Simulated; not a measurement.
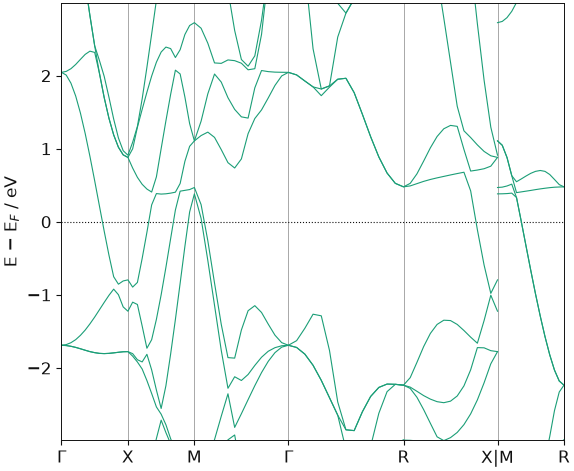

Band structure. Energies are counted from the Fermi level.

Which system does the plot belong to?
A. hcp Tc, space group P6_3/mmc (No. 194), 2 atoms in the cell (a = 2.740 Å, c = 4.398 Å (hexagonal axes)); RPBE
B. CsCl-type ZrOs, space group Pm-3m (No. 221), 2 atoms in the cell (cubic a = 3.263 Å); PBEsol
C. AlB2-type CrB₂, space group P6/mmm (No. 191), 3 atoms in the cell (a = 2.970 Å, c = 3.070 Å (hexagonal axes)); PBE

B. A metal: 3 bands cross the Fermi level along this path. Bands cross the Fermi level on Γ–X, X–M, M–Γ, R–X and M–R, and not on Γ–R. At Γ the nearest levels lie 1.69 eV below and 2.04 eV above the Fermi level. A simple cubic lattice: the path Γ–X–M–Γ–R–X|M–R runs through the special points of its Brillouin zone.

Level of theory: PBEsol, built-in PAW, no spin polarisation, no spin-orbit coupling, 8×8×8 k mesh, 420 eV cutoff, Fermi-Dirac smearing of 0.05 eV.

Spin-orbit coupling is left out, which matters for Os. The PAW data sets were made with another functional. The k mesh is thin for a metal, so its Fermi level is uncertain. The cell is at −3 GPa in this functional.

Wall time of the runs: PBEsol band structure (2 atoms), 0.63 s on 2 threads of AMD EPYC 9R45 (Zen 5); RPBE band structure (2 atoms), 1.6 s on 2 threads of Arm Neoverse V2; PBE band structure (3 atoms), 3 s on 2 threads of Intel Xeon Platinum 8488C (Sapphire Rapids). Each time covers all that its run computed. The hosts were shared with other jobs. The program was a development build.
